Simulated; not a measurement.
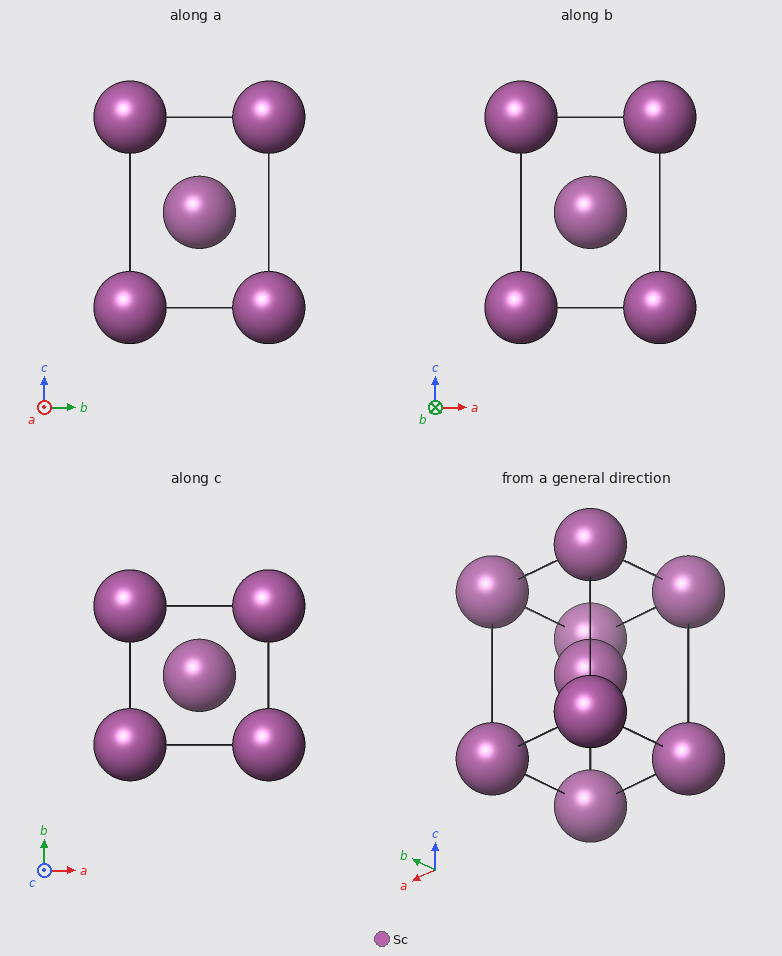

Drawn in the spheres-only manner and seen along the a axis, along the b axis, along the c axis and from a general direction. The box is the conventional unit cell; atoms on or close to its faces, edges and corners are drawn wherever they repeat.

Cell parameters: a = 3.259 Å, b = 3.259 Å, c = 4.473 Å, α = 90.00°, β = 90.00°, γ = 90.00°.

Q: Give the number of atoms in the outlined cell.

A: 2 (scandium), counting shared atoms by their share.

Q: To which lattice type does it belong?

A: Body-centred tetragonal.

Q: What space-group symmetry does the structure have?

A: I4/mmm (No. 139), with Sc on 2a.

The structure was taken from a structure as deposited in the Crystallography Open Database. The cell was then strained or its atoms displaced on purpose. A calculation with the program used it as input.

Timing: the r2SCAN single point behind this took 17 s on one thread of Arm Neoverse V1, with a peak memory of 0.46 GiB. The host was shared, and the program was a development build.
